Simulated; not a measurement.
System: GaP.

```yaml
crystal:
  lattice:
    - [3.88456, 0.00000, 0.00000]
    - [1.94228, -3.36413, 0.00000]
    - [1.94228, -1.12138, -6.43505]
  atoms:
    - { symbol: Ga, position: [0.43952, 0.43650, 0.69275] }
    - { symbol: Ga, position: [0.55979, 0.56368, 0.30643] }
    - { symbol: P, position: [0.05716, 0.05545, 0.82973] }
    - { symbol: P, position: [0.94354, 0.94436, 0.17109] }
```

Space group P1; a structure from a database of computed crystals, not necessarily the ambient phase; changed on purpose from its base cell (all atoms moved at random, sigma 0.02 A a component); not relaxed (largest force 0.3 eV/Å).

Method: DFT PBE, scalar-relativistic, plane waves, PAW.

Q: Predict the valence pseudo-density and electron localisation function between the atoms.

A: P–P (2.20 Å): the density is about 0.77 e/Å³ at the midpoint; the ELF peaks at about 0.90 between the atoms; localised, covalent bonding.
Ga–Ga (2.49 Å): ρ at the midpoint is about 0.42 e/Å³; the ELF peaks at about 0.70 between the atoms.
Ga–P (2.43 Å): the density is about 0.5 e/Å³ at the midpoint; the ELF peaks at about 0.95 in the valence shell of P, 0.8 Å from its nucleus, and is about 0.75 at the midpoint.

Q: Metal or insulator at this level of theory?

A: It is gapped, with a Kohn–Sham gap of 0.72 eV at the computed k-points, an upper bound to the gap of this method.

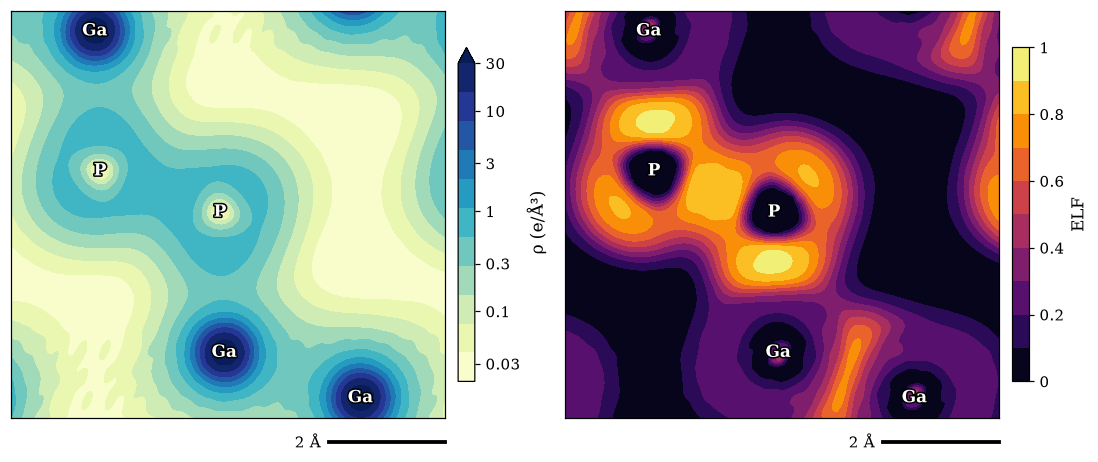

Computed valence pseudo-density and electron localisation function on the (11̄0) plane of the standardised cell, in this order. 

In a PAW calculation such maps are meaningful between the atoms, not at the nuclei.

Timing: the PBE single point behind this (4 atoms in its input) took 2.6 min on one thread of AMD EPYC 7R13 (Zen 3), with a peak memory of 1.4 GiB. Launch command: `dft run input.yaml --threads 1 --pin off --max-ram 2560MiB --backend cpu --events-out ev --progress --plain --runs-dir out`. The host was shared, so the time is rough. The program was a development build.
